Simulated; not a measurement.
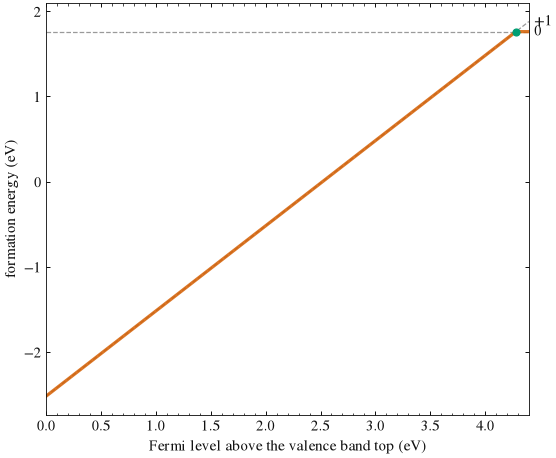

Plotted: formation energy of each charge state against the Fermi level for interstitial (added Li) in BN. The thick line follows the lowest charge state; the axis spans the host's computed gap.

Cell as given: a = 2.512 Å, b = 2.512 Å, c = 8.343 Å, α = 90.00°, β = 90.00°, γ = 120.00°; 4 atoms.

Method: charge states of a point defect in a periodic supercell, each relaxed, energies over the elements' standard states with the Fermi level at the host's valence band top, point-charge and potential alignment terms added, no band filling term, levels over that top; plane waves with PAW datasets; energies extrapolated to zero smearing. Level: PBE, allowed.

- host atoms in supercell: 16
- wave cutoff: 420 eV
- k mesh: 3×3×2
- occupations: Gaussian
- smearing width: 0.01 eV
- k shift: (0, 0, 0.5) (mesh steps)
- start displacement: 0 Å
- defect kind: interstitial
- added element: Li
- defect place: (0, 0, 0) (fraction of the host cell vector)
- host gap: 4.399 eV
- static dielectric xx yy zz: (5.47, 5.47, 2.14)

**At which Fermi levels does the stable charge change?**

The stable charge changes at 4.28 eV (+1/0) above the valence band top.

**Which charge is stable in p-type, intrinsic and n-type conditions?**

The lowest state is +1 at the valence band top, +1 at mid-gap and 0 at the conduction band bottom, 4.40 eV higher.

Note: a crossing between the sampled k points may be missed; bands overlap; charged cell in a neutralising background; coarse k mesh; fractional moment from partly filled bands; odd k mesh can miss points on the zone edge; small supercell; starting moments lost; symmetry that the supercell leaves at the site kept; weakly bound, no dispersion correction.

The computed values:

```json
{"charge": "+1", "formation energy with the Fermi level at the valence band top (eV)": "-2.52"}
{"charge": "0", "formation energy with the Fermi level at the valence band top (eV)": "1.76"}
```

Wall time of the runs: PBE single point (16 atoms), 0.81 s; PBE relaxation (2 runs, 17 atoms), 5.6 to 14 s each. They ran on 4 threads of Intel Xeon Platinum 8375C (Ice Lake). Launch command: `dft run input.yaml --threads 4 --pin off --max-ram 8192MiB --backend cpu --events-out ev --progress --plain --runs-dir out`. This isn't a like-for-like benchmark. The machines were shared with other jobs. The program was a development build.
